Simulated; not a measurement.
**BaZnAsF: band-structure calculation (part 1 of 2)**

BaZnAsF (8 atoms in the cell), computed with DFT, r2SCAN, plane waves, PAW, no spin polarisation.

The structure derives from a Materials Project entry. The geometry comes from this level: r2SCAN. Figures and captions count atoms from 1; the log counts them from 0 in places.

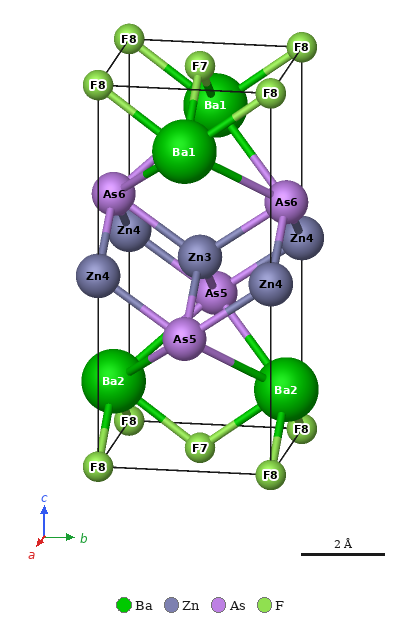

Fig. 1: The structure as given in the input (ball-and-stick view of the cell of the calculation, seen slightly off an axis; atoms are numbered from 1 in the order of the input). An atom can appear more than once, as a periodic image. Near neighbours in the periodic cell (some may lie outside the picture): Ba has 4 As at 3.46 Å and 4 F at 2.63 Å; Zn has 4 As at 2.58 Å; As has 4 Ba at 3.46 Å and 4 Zn at 2.58 Å; F has 4 Ba at 2.63 Å.

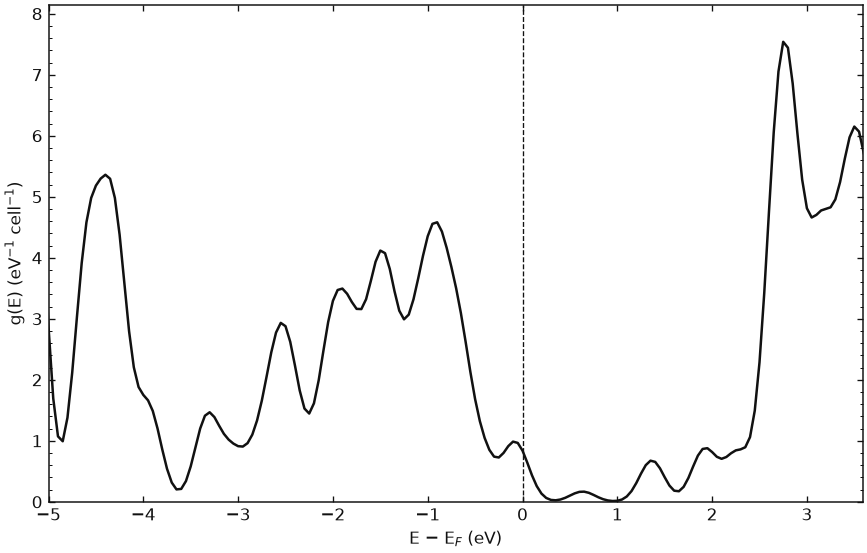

Fig. 2: Density of states (the curve is built from the levels of the k mesh with Gaussians 0.3 eV wide, which also blur the band edges), with energies from the Fermi level. Small ripples come from the finite k-point mesh.

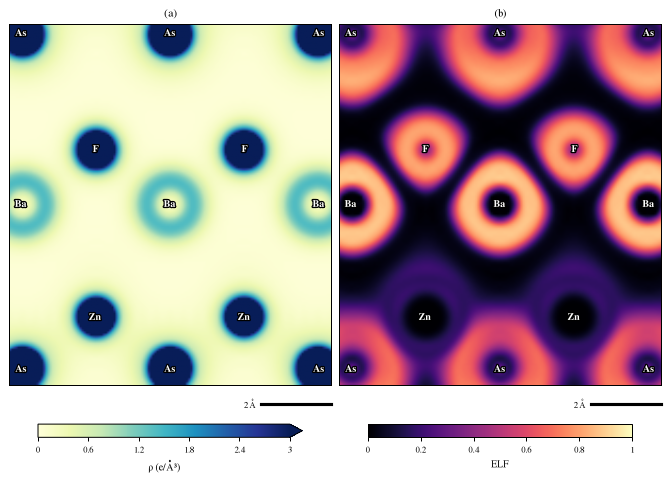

Fig. 3: (a) valence electron density; (b) ELF on the (100) plane of the conventional cell. The section cuts through Ba, Zn, As and F sites. Zn–As (2.58 Å): ρ at the midpoint is about 0.35 e/Å³; the ELF is about 0.55 at the midpoint. Ba–F (2.63 Å): ρ is about 0.26 e/Å³ halfway, with its minimum of 0.22 e/Å³ about 1.4 Å from Ba; the ELF is about 0.15 at the midpoint, which marks a largely ionic contact. Away from the nuclei the density in this plane falls to 0.01 e/Å³ at its lowest. The strong features right at Ba lie inside the PAW spheres (semicore, d or f shells) and say nothing about bonding. Core electrons are frozen (PAW), so the fields are smoothed inside the atomic spheres.

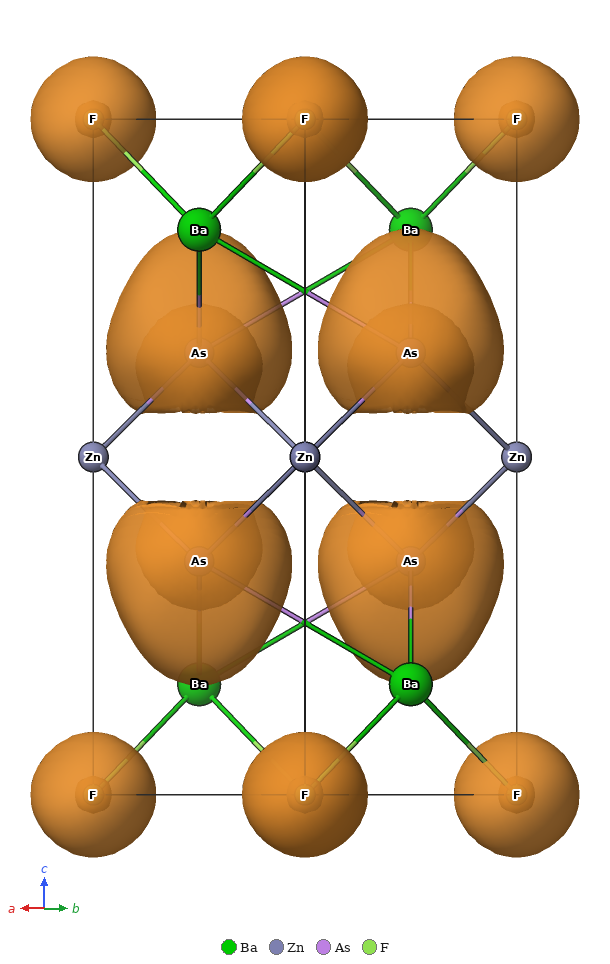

Fig. 4: Isosurface of the ELF at 0.65 (orange), seen along [110]. Core shells and regions of very low density are left out. Sticks mark near contacts. The outline is the cell set on symmetry axes. Along the contacts the grid gives the following. Zn–As (2.58 Å): the ELF is about 0.55 at the midpoint. Ba–F (2.63 Å): the ELF is about 0.15 at the midpoint, as expected for two separate closed shells.

The input and output of the run follow.

Input
```yaml
crystal:
  lattice:
    - [4.2349546606, 0.0, 0.0]
    - [0.0, 4.2349546606, 0.0]
    - [0.0, 0.0, 9.5566101258]
  atoms:
    - { symbol: Ba, position: [0.0, 0.5, 0.8365334299] }
    - { symbol: Ba, position: [0.5, 0.0, 0.1634665701] }
    - { symbol: Zn, position: [0.5, 0.5, 0.5] }
    - { symbol: Zn, position: [0.0, 0.0, 0.5] }
    - { symbol: As, position: [0.0, 0.5, 0.345451807] }
    - { symbol: As, position: [0.5, 0.0, 0.654548193] }
    - { symbol: F, position: [0.5, 0.5, 0.0] }
    - { symbol: F, position: [0.0, 0.0, 0.0] }
kpoints:
  mp_grid: { grid: [6, 6, 4] }
  band_path:
    path:
      - [0.0, 0.0, 0.0]
      - [0.0, 0.5, 0.0]
      - [0.5, 0.5, 0.0]
      - [0.0, 0.0, 0.5]
      - [0.0, 0.5, 0.5]
      - [0.5, 0.5, 0.5]
    npoints: 1
hamiltonian:
  xc: r2scan
scf:
  occupations: { method: fixed }
  n_extra_bands: 6
output:
  forces: true
  stress: true
  eigenvalues: true
  write_density: true
  write_potential: true
  elf: true
  volumetric_format: npy
```

Command:
```bash
dft run input.yaml --threads 4 --pin off --max-ram 5529MiB --backend cpu --events-out ev --progress --plain --runs-dir out
```

Output
```
scf.n_extra_bands = 6 over 44 filled bands (N_el = 88.0): the run solves 50 bands
Engine: dft, aarch64-unknown-linux-gnu
Pseudopotentials: kind: paw
Pseudopotential: Ba, paw, valence charge 10, recommended cutoff 500 eV (meta_gga), Ba.paw
Pseudopotential: Zn, paw, valence charge 12, recommended cutoff 500 eV (meta_gga), Zn.paw
Pseudopotential: As, paw, valence charge 15, recommended cutoff 500 eV (meta_gga), As.paw
Pseudopotential: F, paw, valence charge 7, recommended cutoff 500 eV (meta_gga), F.paw
Functional definition: r2SCAN
  parameter k0 = 0.174
  parameter k1 = 0.065
  parameter a1 = 4.9479
  exchange = r2scan_x(k0 = k0, k1 = k1, a1 = a1)
  correlation = r2scan_c
Crystal: 8 atoms, lattice volume = 171.396 Å³
Basis set: ecut = 500 eV, 4323 PW (Γ), exchange–correlation on 128×128×288 points (64 copies of the dense FFT grid, shifted against one another)
Bands: 50, of which v1, the nominal top of the filled ones, is band 44 counted from 1 (43 counted from 0)
Symmetry: 16 space group operations
Space group: P4/nmm (ITA 129), of the structure as read, at distance tolerance 5.6e-5 Å
k-points: 30 of 144
Non-local potential: Ba, projectors of the file, l = 0: 3, l = 1: 2, l = 2: 2, l = 3: 2
Non-local potential: Zn, projectors of the file, l = 0: 2, l = 1: 2, l = 2: 3, l = 3: 1
Non-local potential: As, projectors of the file, l = 0: 2, l = 1: 2, l = 2: 3, l = 3: 1
Non-local potential: F, projectors of the file, l = 0: 2, l = 1: 2, l = 2: 1
PAW form: soft (Blöchl's): semilocal exchange-correlation on the pseudo side does not see the compensation charge
PAW frozen core: Ba, regenerated for the run's functional (the file was generated under x = pbe(κ = 0.804, μ = 0.2195149727645171), c = pbe(β = 0.06672455060314922))
PAW frozen core: Zn, regenerated for the run's functional (the file was generated under x = pbe(κ = 0.804, μ = 0.2195149727645171), c = pbe(β = 0.06672455060314922))
PAW frozen core: As, regenerated for the run's functional (the file was generated under x = pbe(κ = 0.804, μ = 0.2195149727645171), c = pbe(β = 0.06672455060314922))
PAW frozen core: F, regenerated for the run's functional (the file was generated under x = pbe(κ = 0.804, μ = 0.2195149727645171), c = pbe(β = 0.06672455060314922))
PAW one-centre angular grid: Ba, 302 points (default); XC on 160 Gauss nodes
PAW one-centre angular grid: Zn, 590 points (default); XC on 261 of its mesh's 2673 points in the sphere
PAW one-centre angular grid: As, 590 points (default); XC on 160 Gauss nodes
PAW one-centre angular grid: F, 302 points (default); XC on 160 Gauss nodes
Initial density: superposition of atomic densities (neutral atoms: chi_scale 0, normalization atom), corrected by the library's trained network
Initial wavefunctions: pseudopotential atomic-orbital guess
Functional: x = r2scan, c = r2scan; τ floored in thin density (d = 2e-4 eV/Å³)
SCF iter   1: F=—  HF=-29939.968677 eV  |F-HF|=—  |Δ(HF+E_count)|=         —  Δρ=1.22e-2  dr2=1.71e-1  dr2_τ=7.69e-2  ethr=1.77e-3  ⟨swp⟩=4.9  Hψ=5413  notcnv=0  defer=109
preconditioner: auto → Resta (q_TF=auto, 2.441 Å⁻¹)  ε∞=5.0  [insulator: Δε(μ)=0.603 eV  Ē_g=10.967 eV  n_scr=38 (ndim 8)  ℏωp=22.0 eV  f_vac=0.019  ε∞_Penn≈5.0]
SCF iter   2: F=—  HF=-29940.084495 eV  |F-HF|=—  |Δ(HF+E_count)|=   1.16e-1  Δρ=2.90e-3  dr2=1.76e-2  dr2_τ=1.62e-3  ethr=1.94e-4  ⟨swp⟩=2.9  Hψ=2856  notcnv=0  defer=118
SCF iter   3: F=—  HF=-29940.079292 eV  |F-HF|=—  |Δ(HF+E_count)|=   5.20e-3  Δρ=2.80e-3  dr2=9.41e-3  dr2_τ=3.32e-4  ethr=2.00e-5  ⟨swp⟩=2.7  Hψ=2209  notcnv=0  defer=119
SCF iter   4: F=—  HF=-29940.077131 eV  |F-HF|=—  |Δ(HF+E_count)|=   2.16e-3  Δρ=4.88e-4  dr2=5.18e-4  dr2_τ=5.80e-5  ethr=1.07e-5  ⟨swp⟩=2.9  Hψ=2454  notcnv=0  defer=120
SCF iter   5: F=—  HF=-29940.077111 eV  |F-HF|=—  |Δ(HF+E_count)|=   2.00e-5  Δρ=2.63e-4  dr2=8.68e-5  dr2_τ=6.41e-6  ethr=5.89e-7  ⟨swp⟩=2.4  Hψ=2533  notcnv=0  defer=120
SCF iter   6: F=—  HF=-29940.077269 eV  |F-HF|=—  |Δ(HF+E_count)|=   1.58e-4  Δρ=4.90e-5  dr2=7.57e-6  dr2_τ=1.55e-7  ethr=9.86e-8  ⟨swp⟩=2.0  Hψ=2503  notcnv=0  defer=84
SCF iter   7: F=—  HF=-29940.077270 eV  |F-HF|=—  |Δ(HF+E_count)|=   1.70e-6  Δρ=1.58e-5  dr2=3.69e-7  dr2_τ=2.79e-8  ethr=8.60e-9  ⟨swp⟩=2.0  Hψ=2742  notcnv=0  defer=88
SCF iter   8: F=—  HF=-29940.077271 eV  |F-HF|=—  |Δ(HF+E_count)|=   2.94e-7  Δρ=9.80e-6  dr2=1.42e-7  dr2_τ=7.04e-9  ethr=1.14e-10  ⟨swp⟩=16.4  Hψ=13610  notcnv=0
SCF iter   9: F=-29940.077271 eV  HF=-29940.077271 eV  |F-HF|=3.13e-8  |Δ(HF+E_count)|=   2.89e-9  Δρ=5.03e-6  dr2=3.55e-8  dr2_τ=2.29e-9  ethr=1.14e-10  ⟨swp⟩=8.5  Hψ=11032  notcnv=0
SCF 1 converged in 9 iterations: F = -29940.077271 eV  dr2 = 3.55e-8
  greatest PAW one-centre occupation: 0.999 electrons in one spin orbital (limit 2), on the As atom at site 5 (counted from 0), in its partial waves of l = 2
NSCF: frozen V_eff on 6 k-points
SCF converged after 9 iterations
Free energy (F): -29940.077271 eV
Harris-Foulkes:  -29940.077271 eV  (|F-HF|=3.13e-8)
Internal energy: -29940.077271 eV  (E = F + TS)
E sigma→0 (E₀):  -29940.077271 eV
Fermi energy:    9.004909 eV
--- Per-component energies (eV) ---
  E_band       = -565.970689
  E_kinetic    = 1225.174792
  E_local      = -10177.300542  (includes V_loc(G=0)·N_el)
  E_nonlocal   = 151.024134
  E_hartree    = 4793.207287
  E_xc         = -873.191178
  E_vxc        = -808.883274  (∫ρ·V_xc dr)
  E_paw        = -18303.726770  (= ΣΔE_a)
  E_vpaw       = -588.611248  (= ΣTr[D̂ρ^β])
  E_aug_tail   = 0.001995  (compensation charges beyond the density's cutoff)
  E_vtau       = 46.209963  (kinetic-family band-sum trace: ∫τ·v_τ [+ j·A + Jᵃ·Aᵃ] dr)
  E_ewald      = -6752.064983
  E_core_change = -3.202004  (= ΣΔE_core)
  E_smearing   = -0.000000  (= −TS)
  E_closure    = 0.000000  (closes the sum)
  Σ components = -29940.077271   (vs F -29940.077271, Δ=0.00e0)
--- Forces (eV/Å), atoms counted from 1 ---
  atom   1  Ba     0.00000000     0.00000000    -0.00032862
  atom   2  Ba    -0.00000000     0.00000000     0.00032862
  atom   3  Zn     0.00000000     0.00000000     0.00000000
  atom   4  Zn     0.00000000     0.00000000    -0.00000000
  atom   5  As    -0.00000000     0.00000000     0.00055816
  atom   6  As    -0.00000000     0.00000000    -0.00055816
  atom   7  F      0.00000000     0.00000000     0.00000000
  atom   8  F      0.00000000     0.00000000    -0.00000000
  max |Σ_I F_I| component: 1.08e-19 eV/Å
--- Stress (GPa, compression-positive) ---
        0.002744       0.000000       0.000000
        0.000000       0.002744       0.000000
        0.000000       0.000000       0.013483
  P = ⅓ Tr σ = 0.0063 GPa (0.063 kbar)
--- Band table (eV; the first three rows and the last of 30) ---
  k-point 0: bands = ["-26.2213", "-26.2210", "-26.2163", "-26.2159", "-26.2140", "-26.2140", "-26.2133", "-26.2133", "-26.2025", "-26.2024", "-19.4596", "-19.2091", "-16.1588", "-16.1498", "-4.1702", "-4.1584", "-4.1252", "-4.1252", "-3.8921", "-3.8921", "-2.5215", "-1.5554", "1.5397", "1.6064", "1.6064", "1.6219", "1.7590", "1.9329", "1.9329", "2.0077", "2.0871", "2.2752", "3.0134", "3.0476", "3.0476", "3.1439", "3.8412", "3.8412", "5.0076", "6.8036", "6.8036", "8.3579", "9.0049", "9.0049", "9.5923", "10.8224", "11.4702", "11.6200", "12.8162", "13.6459"]
  k-point 1: bands = ["-26.2213", "-26.2210", "-26.2163", "-26.2159", "-26.2140", "-26.2140", "-26.2133", "-26.2133", "-26.2025", "-26.2024", "-19.4596", "-19.2091", "-16.1588", "-16.1498", "-4.2562", "-4.1252", "-4.1252", "-4.0635", "-3.8921", "-3.8921", "-2.5365", "-1.5472", "1.5397", "1.6051", "1.6051", "1.6166", "1.7730", "1.9328", "1.9328", "2.0072", "2.0870", "2.2752", "3.0141", "3.0520", "3.0520", "3.0850", "3.8383", "3.8383", "5.1057", "6.8043", "6.8043", "8.2306", "9.0004", "9.0004", "9.6359", "10.8696", "11.3524", "11.7686", "13.2077", "13.2358"]
```

The r2SCAN single point behind this (8 atoms in its input) took 16 s (wall time) on 4 threads of Arm Neoverse V1, with a peak memory of 1 GiB. The host was shared, and the program was a development build.
